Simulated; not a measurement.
## Single-point calculation, with input and output: HfS₂ (part 1 of 3)

HfS₂ (slab, 6 atoms in the cell), computed with DFT, PBEsol, plane waves, PAW, spin-polarised.

The structure derives from a Materials Project entry. Some settings of this run were made unusual or wrong on purpose. Figures and captions count atoms from 1; the log counts them from 0 in places.

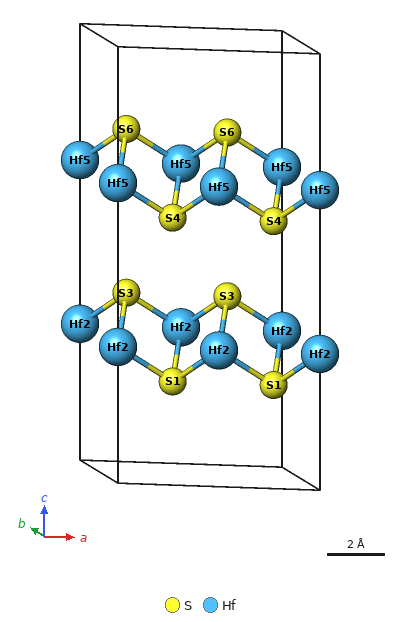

The input geometry (ball-and-stick view of the 2 × 1 repeat of the cell, with the vacuum cut short, seen slightly off an axis; atoms are numbered from 1 in the order of the input).

**The input**
```yaml
crystal:
  lattice:
    - [3.5922573106, 0.0, 0.0]
    - [-1.7961286553, 3.1109860879, 0.0]
    - [0.0, 0.0, 23.8457290872]
  atoms:
    - { symbol: S, position: [0.6666666667, 0.3333333333, 0.3145217314], spin: 1.0 }
    - { symbol: Hf, position: [0.0, 0.0, 0.3753167852] }
    - { symbol: S, position: [0.3333333333, 0.6666666667, 0.436111839] }
    - { symbol: S, position: [0.6666666667, 0.3333333333, 0.563888161] }
    - { symbol: Hf, position: [0.0, 0.0, 0.6246832148] }
    - { symbol: S, position: [0.3333333333, 0.6666666667, 0.6854782686], spin: 1.0 }
basis:
  ecutwfc: 420
kpoints:
  mp_grid: { grid: [9, 9, 1] }
hamiltonian:
  xc: pbesol
scf:
  occupations: { method: gaussian, width: 0.05 }
  mixing: { algorithm: anderson, beta: 0.005, ndim: 1 }
  max_iter: 60
output:
  forces: true
  eigenvalues: true
  stress: true
magnetization:
  spin_polarized: true
efield:
  axis: 3
  dipole_correction: true
  ramp_width: 0.04
```

Run on 1 thread of Arm Neoverse V2, 24 GiB of memory available, shared host.

Command:
```bash
dft run input.yaml --threads 1 --pin off --max-ram 2560MiB --backend cpu --events-out ev --progress --plain --runs-dir out
```

**The program's output**
```
Engine: dft, aarch64-unknown-linux-gnu
Pseudopotentials: kind: paw
Pseudopotential: S, paw, valence charge 6, recommended cutoff 420 eV (normal), S.paw
Pseudopotential: Hf, paw, valence charge 26, recommended cutoff 420 eV (normal), Hf.paw
Functional definition: PBEsol
  exchange = pbesol_x
  correlation = pbesol_c
Crystal: 6 atoms, lattice volume = 266.487 Å³
Basis set: ecut = 420 eV, 5107 PW (Γ), exchange–correlation on 50×50×320 points (8 copies of the dense FFT grid, shifted against one another)
Bands: 47, of which v1, the nominal top of the filled ones, is band 38 counted from 1 (37 counted from 0)
Symmetry: 6 space group operations
k-points: 12 of 81 (time reversal used)
Non-local potential: S, projectors of the file, l = 0: 2, l = 1: 2, l = 2: 2
Non-local potential: Hf, projectors of the file, l = 0: 3, l = 1: 2, l = 2: 2, l = 3: 3
PAW form: soft (Blöchl's): semilocal exchange-correlation on the pseudo side does not see the compensation charge
PAW frozen core: S, regenerated for the run's functional, and the local potential with it (the file was generated under x = pbe(κ = 0.804, μ = 0.2195149727645171), c = pbe(β = 0.06672455060314922))
PAW frozen core: Hf, regenerated for the run's functional, and the local potential with it (the file was generated under x = pbe(κ = 0.804, μ = 0.2195149727645171), c = pbe(β = 0.06672455060314922))
PAW one-centre angular grid: S, 110 points (default); XC on 64 Gauss nodes
PAW one-centre angular grid: Hf, 590 points (default); XC on 64 Gauss nodes
Initial density: superposition of atomic densities (neutral atoms: chi_scale 0, normalization atom)
Starting moments: Σ|m| = 2 μB on 2 of 6 sites
Initial wavefunctions: pseudopotential atomic-orbital guess
Functional: x = pbesol(κ = 0.804, μ = 0.12345679012345678), c = pbesol(β = 0.046)
```

Run times: of two timed runs behind this (inputs of 6 atoms), the shorter took 15 s of wall time and the longer 3.1 min, on one thread of Arm Neoverse V2. Of these: PBEsol single point, 15 s. The machines were shared with other jobs. The program was a development build.
